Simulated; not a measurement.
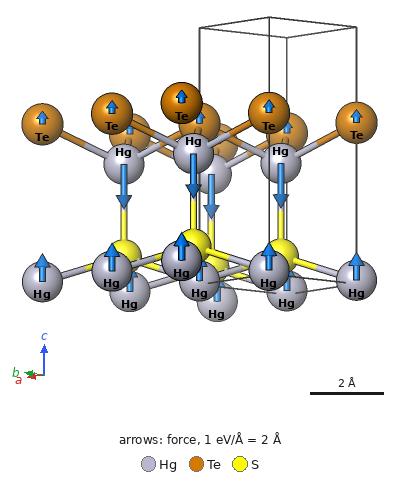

Starting geometry of solid Hg2TeS (a generated structure, set up in P3m1) (coarse preliminary run) with the computed forces as blue arrows. The picture is a ball-and-stick view of the cell of the calculation, repeated 2 × 2 × 1 with one cell outlined, seen from a free direction.

Case: Cd → Hg, Se → S on all its sites, cell and atoms relaxed.

All numbers below come from DFT PBE, scalar-relativistic, plane waves, PAW. (plane-wave cutoff 420 eV; k-point mesh 6 × 6 × 4; occupations gaussian; smearing width 0.1 eV; no spin polarisation; cell and atoms relaxed; force threshold 0.05 eV/Å; at most 60 steps)

**Is this structure relaxed? If not, where do the atoms go?**

It isn't relaxed: the largest force vector, on a Hg atom, is 0.63 eV/Å. The atoms end up moving mostly along the starting forces (cosine between the two patterns 1.00). The largest move relative to the cell is that of a Hg atom, 0.074 Å along −c. By element the largest moves are Hg 0.074 Å, Te 0.022 Å, S 0.003 Å. The volume changes by +11.8 %, with a = b 4.311 → 4.467 Å (+3.6 %), c 7.056 → 7.346 Å (+4.1 %). Among the contacts that change: Hg–Te 2.729 → 2.869 Å, Hg–Te 2.687 → 2.824 Å, Hg–S 2.603 → 2.685 Å, Hg–S 2.554 → 2.582 Å. Among the angles between lasting bonds that change: Hg–Te–Hg 106.7° → 104.5°, Te–Hg–Te 106.7° → 104.5°. The space group stays P3m1 (No. 156). Over 3 accepted moves (4 points after the start) the energy falls by 0.269 eV per cell of the calculation. Largest force component: 0.63 eV/Å at the start, 0.022 eV/Å at the end. Pressure: 6.34 GPa at the start and 0.03 GPa at the end. The SCF was repeated once at an unchanged geometry on a basis and grid sized afresh for the cell, which shifted the energy by 2.2 meV per cell of the calculation at most.

The PBE cell relaxation behind this (4 atoms in its input) needed 46 s (wall time) on one thread of AMD EPYC 7R43 (Zen 3), with a peak memory of 0.47 GiB. Command: `dft run input.yaml --threads 1 --pin off --max-ram 2560MiB --backend cpu --events-out ev --progress --plain --runs-dir out`. The host was shared, so the time is rough. The program was a development build.
